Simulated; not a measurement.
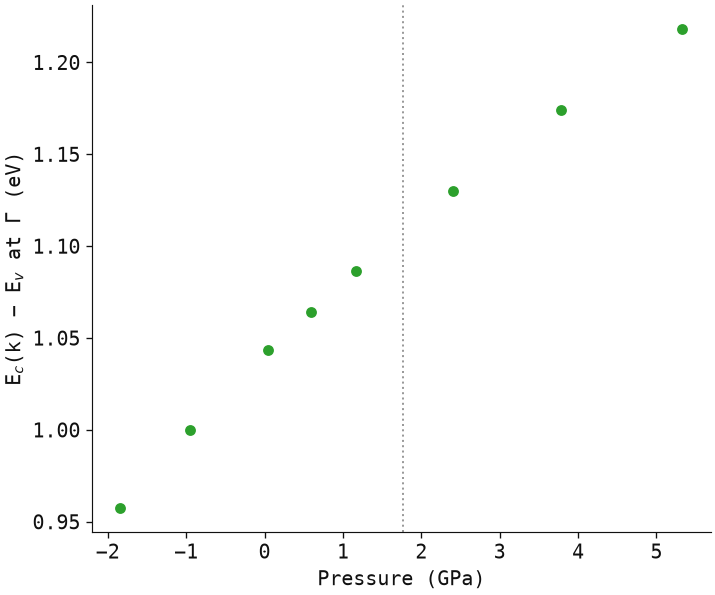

Lowest conduction level at Γ, counted from the valence-band top at Γ. One run is left out (dotted line).

System: zincblende CdS, space group F-43m, 2 atoms in the primitive cell. The cell is scaled uniformly. Computed with an electronic-structure code: PBE, built-in PAW set, no spin polarisation, no spin-orbit coupling, 7×7×7 k mesh, 420 eV cutoff.

```csv
pressure,Γ (eV),volume (Å³/atom)
−1.8 GPa,0.96,27.02
−0.9 GPa,1.00,26.51
0.0 GPa,1.04,26.00
0.6 GPa,1.06,25.74
1.2 GPa,1.09,25.49
2.4 GPa,1.13,24.98
3.8 GPa,1.17,24.47
5.3 GPa,1.22,23.96
```

Question: What does the missing run, at 1.8 GPa, give?

Answer: A fit through the other points gives 1.11 eV at Γ (a parabola). The run itself gives 1.11 eV, within 0.01 eV of the estimate.

LDA, GGA and most meta-GGA functionals understate gaps. The usual form of CdS is wurtzite, though both occur.

Timing: 9 timed runs behind this (inputs of 2 atoms) took 1.8 to 14 s of wall time each (median 2.5 s), on one thread of various Arm Neoverse and Intel Xeon processors. The hosts were shared, and the program was a development build.
